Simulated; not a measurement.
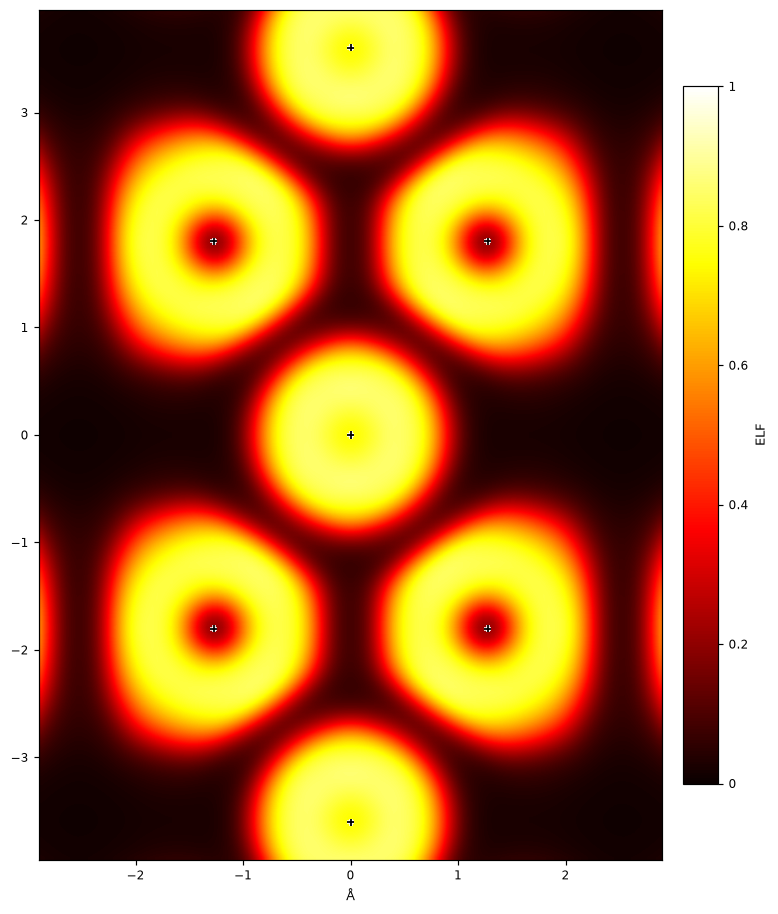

The electron localisation function on a plane through atoms (crosses mark nuclei in the plane).

The calculation used DFT PBE, scalar-relativistic, plane waves, PAW.

Candidates:
A. TaRu (slab), a = 3.06 Å, b = 4.59 Å, c = 24.12 Å, α = 90.00°, β = 90.00°, γ = 90.00°. Computed without spin polarisation.
B. HfO2, a = 5.10 Å, b = 5.10 Å, c = 5.10 Å, α = 90.00°, β = 90.00°, γ = 90.00°. Space group Fm-3m.

Question: Which system is this?

Answer: Candidate B: HfO2 on the (101) plane of the conventional cell, which holds Hf and O. Hf–O (2.21 Å): the ELF peaks at about 0.85 in the valence shell of O, 0.6 Å from its nucleus, and drops to about 0.15 between the two atoms (no localised pair shows between them).

Of two timed runs behind this (inputs of 3 to 10 atoms), the shorter took 1.2 s of wall time and the longer 20 min, on 1 to 4 threads of AMD EPYC (Zen 3) or AMD EPYC 9R45 (Zen 5). The hosts were shared with other jobs. The program was a development build.
